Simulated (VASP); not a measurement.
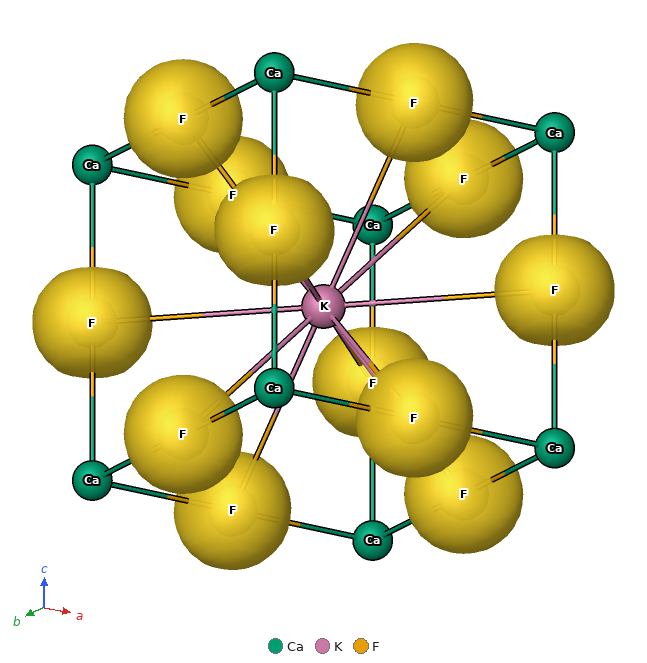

*KCaF3. Isosurface of the electron localisation function at 0.75 (yellow), seen at an oblique angle. Core shells and regions of very low density are left out. Sticks mark near contacts.*

Space group Pm-3m; a cell that goes back to a database of computed crystals (as listed there, or changed since), not necessarily the ambient phase.

The calculation used VASP 6.6.1, Kohn-Sham DFT of a periodic cell, PBE with TS, VASP PAW PBE potentials, recommended.

Core electrons are frozen (PAW), and the valence fields are smoothed inside the atomic spheres.

Question: Identify the bonds, lone pairs and shells in this picture.

Answer: The ELF exceeds this value in three regions wrapped around F (the valence shell of each), counted in one cell of 5 atoms. Any copies at cell faces, edges or corners count once. Profiles from the grid: Ca–F (2.24 Å): the ELF peaks at about 0.85 in the valence shell of F, 0.6 Å from its nucleus, and drops to about 0.05 between the two atoms (a largely ionic contact). K–F (3.17 Å): the ELF is about 0 at the midpoint: an ionic contact with no shared pair.

Question: Metal or insulator at this level of theory?

Answer: It is gapped, with a Kohn–Sham gap of 6.1 eV at the computed k-points, an upper bound to the gap of this method.

Run time: the VASP run behind this (5 atoms in its input) needed 39 s of wall time on one MPI rank of Intel Xeon Platinum 8488C (Sapphire Rapids). Launch command: `mpirun -np 1 vasp_std > vasp.out`. The host was shared, so the time is rough.
